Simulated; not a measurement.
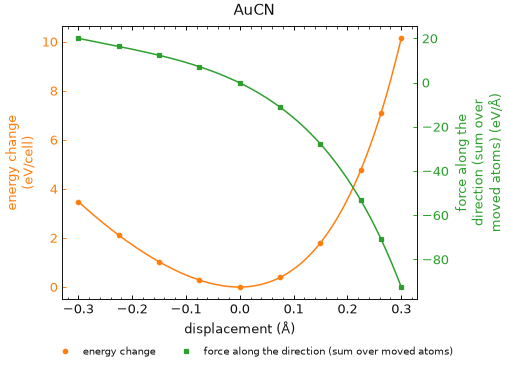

The picture above shows the energy change and force along the direction (sum over moved atoms) against displacement for AuCN, space group P6mm (No. 183).

Structure:
```
CELL_PARAMETERS angstrom
3.66158 0.00000 0.00000
-1.83079 3.17102 0.00000
0.00000 0.00000 5.11346
ATOMIC_POSITIONS crystal
C 0.00000 0.00000 0.39928
Au 0.00000 0.00000 0.01914
N 0.00000 0.00000 0.62758
```

Calculation: all atoms of one element of a crystal moved along a line, all else fixed, by plane-wave density functional theory with PAW datasets, free energies less that of the undisturbed cell; scalar-relativistic. Level: PBEsol, no spin polarisation.

wave cutoff 420 eV; k mesh 9×9×6; occupations Gaussian; smearing width 0.05 eV; k shift (0, 0, 0) (mesh steps); start as given; moved element N; direction (0, 0, −1) (Cartesian unit vector).

> Is the given structure stable along this path?

Yes: the energy rises on both sides of the starting structure, which is therefore a minimum along this path.

> How does the force along the direction (sum over moved atoms) vary with displacement?

It falls from 20 eV/Å at displacement −0.3000 Å to −92 eV/Å at 0.3000 Å, and changes sign near −0.001 Å.

> What does the calculation give for the harmonic force constant k (E = k x²/2 near the start)?

119 eV/Å².

Limits of the calculation: atoms far too close at some points of the scan; odd k mesh can miss points on the zone edge; reference crystal is not relaxed.

Run times: 9 of the runs behind this (PBEsol single point; inputs of 3 atoms) took 7.5 to 9 s of wall time each (median 7.9 s), on one thread (processor not recorded). The program was a development build.
